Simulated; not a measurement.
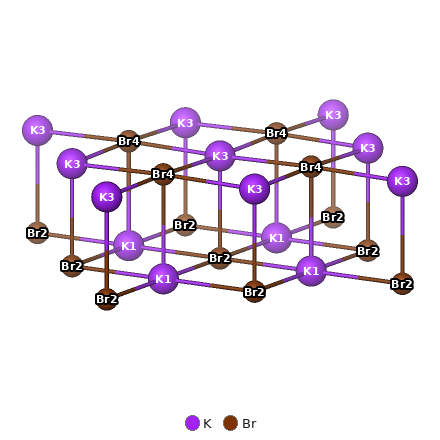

The system is O₂ on a KBr(100) slab cut from the Fm-3m phase, its upper half relaxed before the scan (4 atoms of substrate and one adsorbate in a 1 × 1 cell); the picture shows it without the atoms that are moved over the map. O2 lies flat over one site of a rigid substrate while its bond length and height are varied; it sits over a hollow site, heights counted from the top plane, its axis along the first surface vector. The first coordinate is: distance O5-O6; the second: height of the O2 axis above the plane of Br4. The grid has 8 × 8 points. At 17 points there is no value (left out: too close to the surface, or the stretched molecule far from it). Points are written as (first, second). All energies are given in eV relative to the lowest grid point. Energies and slopes of some neighbouring points disagree (a jump in structure or state, or too coarse a mesh). Level of theory: DFT PBE, scalar-relativistic, plane waves, PAW. Settings: cutoff 420 eV, k-mesh 6×6×1, gaussian smearing 0.05 eV, spin-polarised.

Range: distance O5-O6 from 1.130 to 2.852 Å; height of the O2 axis above the plane of Br4 from 0.80 to 3.60 Å.

Question: What will the energy surface look like?

Answer: The lowest grid point is at (1.230 Å, 3.60 Å). It lies at the edge of the scanned range, so the true minimum may lie outside. The highest grid point, (2.852 Å, 1.12 Å), lies 7.56 eV above the lowest.

| second ↓, first → | 1.130 | 1.230 | 1.374 | 1.598 | 1.866 | 2.168 | 2.498 | 2.852 |
| --- | --- | --- | --- | --- | --- | --- | --- | --- |
| 3.60 | 0.34 | 0.00 | 0.58 | 2.29 | – | – | – | – |
| 3.00 | 0.37 | 0.02 | 0.57 | 2.22 | – | – | – | – |
| 2.60 | 0.47 | 0.09 | 0.60 | 2.19 | – | – | – | – |
| 2.08 | 0.87 | 0.45 | 0.89 | 2.36 | 4.02 | – | – | – |
| 1.76 | 1.47 | 1.04 | 1.44 | 2.80 | 4.20 | 4.81 | 4.97 | 4.96 |
| 1.44 | 2.57 | 2.10 | 2.35 | 3.38 | 4.17 | 4.26 | 4.31 | 5.21 |
| 1.12 | 3.85 | 3.20 | 3.16 | 3.45 | 3.53 | 3.17 | 3.98 | 7.56 |
| 0.80 | 5.25 | 4.27 | 3.77 | 3.81 | 3.50 | 4.51 | – | – |

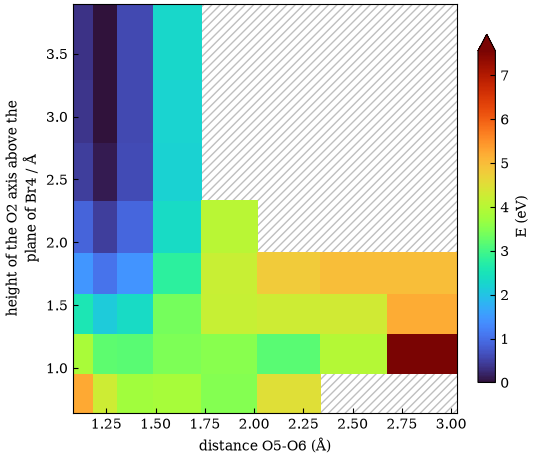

Drawn: one coloured cell a grid point, one colour for all values above the top of the scale, hatched blanks where no value was computed.

Each point was launched as `dft run input.yaml --threads 4 --pin off --max-ram 12288MiB --backend cpu --events-out ev --progress --plain --runs-dir out`. The whole map (47 points run) took 28 min on 4 threads of Intel(R) Xeon(R) Processor @ 2.50GHz (Skylake/Cascade Lake) (shared host).
